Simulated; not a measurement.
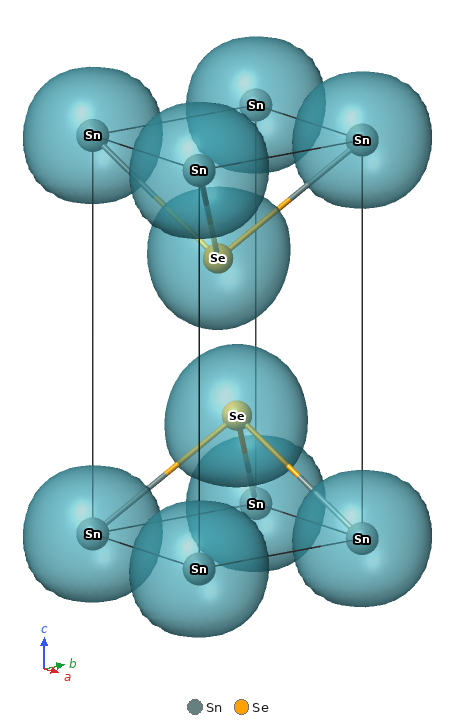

The picture shows: SnSe$_{2}$. Isosurface of the valence electron density at 0.5 e/Å³ (cyan), seen slightly off an axis. Sticks mark near contacts.

Space group P-3m1.

These are results of Kohn-Sham DFT of a periodic cell, BLYP with D3(BJ), built-in PAW, not measurements.

In a PAW calculation such maps are meaningful between the atoms, not at the nuclei.

**How is the density connected at this value?**

At this value the density breaks into separate islands; it holds about 80 % of the electrons treated as valence (semicore included). It bridges none of the near contacts. It is pinched off along the shortest Sn–Se (2.76 Å) contacts. On the grid the lowest density along these lines, outside the cores, is 0.36 e/Å³ (Sn–Se, 2.76 Å).

The BLYP+D3(BJ) cell relaxation behind this (3 atoms in its input) needed 19 s of wall time on 2 threads of Arm Neoverse V1, with a peak memory of 0.42 GiB. The host was shared with other jobs. The program was a development build.
